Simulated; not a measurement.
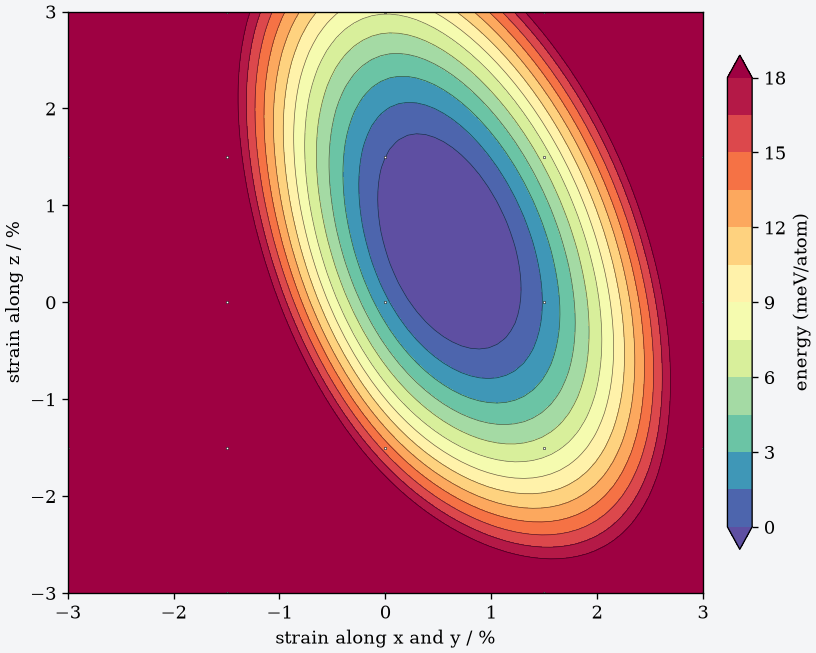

Mo (Im-3m, No. 229; 1 atom in the cell). 
- The cell is strained homogeneously, by one strain along x and y and another along z, with fractional coordinates fixed (x, y and z along the cube axes).
- First axis: strain along x and y. Second axis: strain along z.
- Grid: 5 × 5 points.
- Points are written as (first, second).
- Energies are in meV/atom, from the lowest grid point.
- The reference cell is the one listed in the database, not relaxed at this level.
- Method: DFT PBE, scalar-relativistic, plane waves, PAW. Settings: cutoff 420 eV, k-mesh 22×22×22, gaussian smearing 0.15 eV, no spin polarisation.

In the figure: filled contours, dots at the grid points, one colour for all values above the top of the scale. Between grid points the surface is interpolated.

### Estimate the clamped-ion elastic constants that this map fixes.

With the cell volume of 15.5 Å³, the curvatures of the interpolated surface at its minimum give C₁₁ + C₂₂ + 2C₁₂ ≈ 1200 GPa, C₃₃ ≈ 460 GPa and C₁₃ + C₂₃ ≈ 320 GPa (clamped ions, Cartesian axes of the cell). A stretch of 1 % along z with free sides (kept equal in x and y) would change the in-plane lengths by about −0.26 %.
